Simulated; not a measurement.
## N: 5 runs along one coordinate

System: N (I4/mmm, 1 atom in the cell).
Method: DFT LDA, scalar-relativistic, plane waves, PAW, no spin polarisation.

The 5 runs differ only in the geometry, by a strain of the cell at fixed fractional positions. Against run 3, the strain is εzz = η. The structure derives from a Materials Project entry.

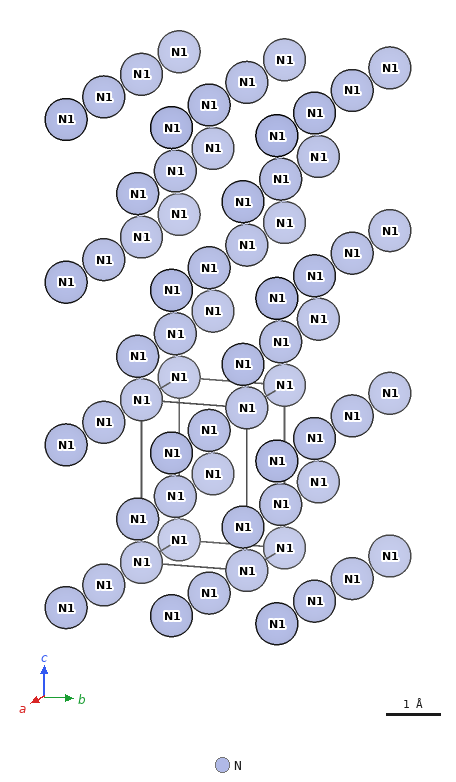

Figure 1. The structure of run 3 (ball-and-stick view of the cell 2 times as large as that of the calculation, set on its symmetry axes, repeated 3 × 2 × 3, seen slightly off an axis; atoms are numbered from 1 in the order of the input).

**Input of run 3**
```yaml
crystal:
  lattice:
    - [0.0, 1.4761181795, 1.55380861]
    - [1.4761181795, 0.0, 1.55380861]
    - [1.4761181795, 1.4761181795, 0.0]
  atoms:
    - { symbol: "N", position: [0.0, 0.0, 0.0] }
basis:
  ecutwfc: 420
kpoints:
  mp_grid: { grid: [26, 26, 26] }
hamiltonian:
  xc: lda
scf:
  occupations: { method: gaussian, width: 0.15 }
output:
  forces: true
  stress: true
  eigenvalues: true
```

Command:
```bash
dft run input.yaml --threads 1 --pin off --max-ram 1228MiB --backend cpu --events-out ev --progress --plain --runs-dir out
```

Lattice vectors (Å) and fractional positions of run 3:
```
   0.000000    1.476118    1.553809
   1.476118    0.000000    1.553809
   1.476118    1.476118    0.000000
N   0.000000  0.000000  0.000000
```

Run 2 differs from it as follows:
```diff
-    - [0.0, 1.4761181795, 1.55380861]
-    - [1.4761181795, 0.0, 1.55380861]
+    - [0.0, 1.4761181795, 1.5149633947]
+    - [1.4761181795, 0.0, 1.5149633947]
```

**Results, with one run withheld**

```tsv
run	strain parameter η (%)	free energy per atom, from the lowest run given (meV)	pressure (GPa)
1	−5.0000	97.51	24.55
2	−2.5000	?	?
3	0.0000	44.52	9.37
4	2.5000	20.39	2.74
5	5.0000	0.00	−3.23
```

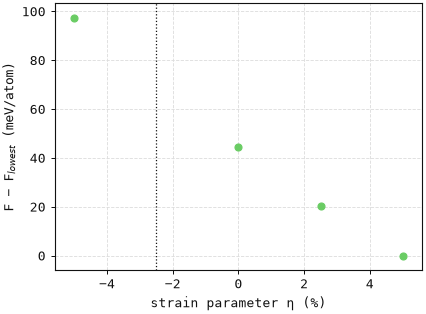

Figure 2. Free energy per atom of the runs given; the dotted line marks run 2.

Fit the runs given and predict run 2.

A quadratic polynomial in the coordinate, fitted to the 4 runs given, misses them by at most 0.47 meV per atom. With x = η − 0.6250, it reads F = 38.128 − 9.5481 x + 0.1812 x² (meV per atom). At run 2 it gives 69.74 meV per atom, and the run itself gives 70.90. The fit has no minimum inside this range.

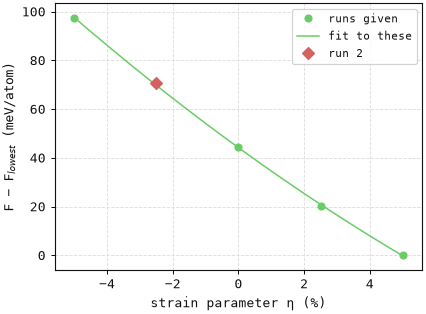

Figure 3. The fit and the withheld run.

**Output, shortened to warnings, some set-up lines, iterations and results (run 2)**
```
Basis set: ecut = 420 eV, 137 PW (Γ)
Symmetry: 16 space group operations
k-points: 1330 of 17576
Initial density: superposition of atomic densities (neutral atoms: chi_scale 0, normalization atom), corrected by the library's trained network
[...]
SCF iter   1: F=—  HF=-369.446253 eV  |F-HF|=—  |Δ(HF+E_count)|=         —  Δρ=9.88e-3  dr2=3.81e-3  ethr=1.77e-3  ⟨swp⟩=5.0  Hψ=66179  notcnv=0
SCF iter   2: F=—  HF=-369.444498 eV  |F-HF|=—  |Δ(HF+E_count)|=   1.75e-3  Δρ=4.42e-3  dr2=7.21e-4  ethr=7.62e-5  ⟨swp⟩=1.0  Hψ=19950  notcnv=0
SCF iter   3: F=—  HF=-369.444299 eV  |F-HF|=—  |Δ(HF+E_count)|=   1.99e-4  Δρ=1.05e-3  dr2=3.52e-5  ethr=1.44e-5  ⟨swp⟩=2.2  Hψ=11737  notcnv=0
SCF iter   4: F=—  HF=-369.444296 eV  |F-HF|=—  |Δ(HF+E_count)|=   3.07e-6  Δρ=9.23e-4  dr2=3.31e-5  ethr=7.03e-7  ⟨swp⟩=2.0  Hψ=12129  notcnv=0
SCF iter   5: F=—  HF=-369.444285 eV  |F-HF|=—  |Δ(HF+E_count)|=   1.08e-5  Δρ=4.99e-4  dr2=9.69e-6  ethr=6.63e-7  ⟨swp⟩=1.0  Hψ=8769  notcnv=0
SCF iter   6: F=—  HF=-369.444281 eV  |F-HF|=—  |Δ(HF+E_count)|=   4.18e-6  Δρ=1.25e-4  dr2=6.09e-7  ethr=1.94e-7  ⟨swp⟩=1.8  Hψ=11146  notcnv=0
SCF iter   7: F=-369.444281 eV  HF=-369.444281 eV  |F-HF|=7.81e-9  |Δ(HF+E_count)|=   2.73e-7  Δρ=1.70e-5  dr2=1.12e-8  ethr=2.00e-9  ⟨swp⟩=3.4  Hψ=35097  notcnv=0
SCF 1 converged in 7 iterations: F = -369.444281 eV  dr2 = 1.12e-8
SCF converged after 7 iterations
Free energy (F): -369.444281 eV
Harris-Foulkes:  -369.444281 eV  (|F-HF|=7.81e-9)
Internal energy: -369.437527 eV  (E = F + TS)
E sigma→0 (E₀):  -369.440904 eV
Entropy (-TS):   -0.006754 eV (-6.754 meV/atom)
Fermi energy:    10.300110 eV
--- Per-component energies (eV) ---
  E_band       = 11.151316
  E_kinetic    = 120.857678
  E_local      = -110.348678  (includes V_loc(G=0)·N_el)
  E_nonlocal   = 49.275393
  E_hartree    = 21.207166
  E_xc         = -57.813064
  E_vxc        = -73.762342  (∫ρ·V_xc dr)
  E_paw        = -115.573893  (= ΣΔE_a)
  E_vpaw       = -17.286076  (= ΣTr[D̂ρ^β])
  E_aug_tail   = 0.000069  (compensation charges beyond the density's cutoff)
  E_ewald      = -277.122242
  E_core_change = 0.080044  (= ΣΔE_core)
  E_smearing   = -0.006754  (= −TS)
  E_closure    = 0.000000  (closes the sum)
  Σ components = -369.444281   (vs F -369.444281, Δ=0.00e0)
--- Forces (eV/Å), atoms counted from 1 ---
  atom   1  N      0.00000000     0.00000000    -0.00000000
  max |Σ_I F_I| component: 1.44e-33 eV/Å
--- Stress (GPa, compression-positive) ---
       12.146239      -0.000000       0.000000
       -0.000000      12.146239       0.000000
        0.000000       0.000000      25.417692
  P = ⅓ Tr σ = 16.5701 GPa (165.701 kbar)
```

Notes: The cell holds an odd number of electrons but the run has no spin polarisation.

Run times: 5 timed runs behind this (LDA single point) needed 4.1 to 9 s of wall time each (median 7.5 s), on one thread (processor not recorded). The program was a development build.
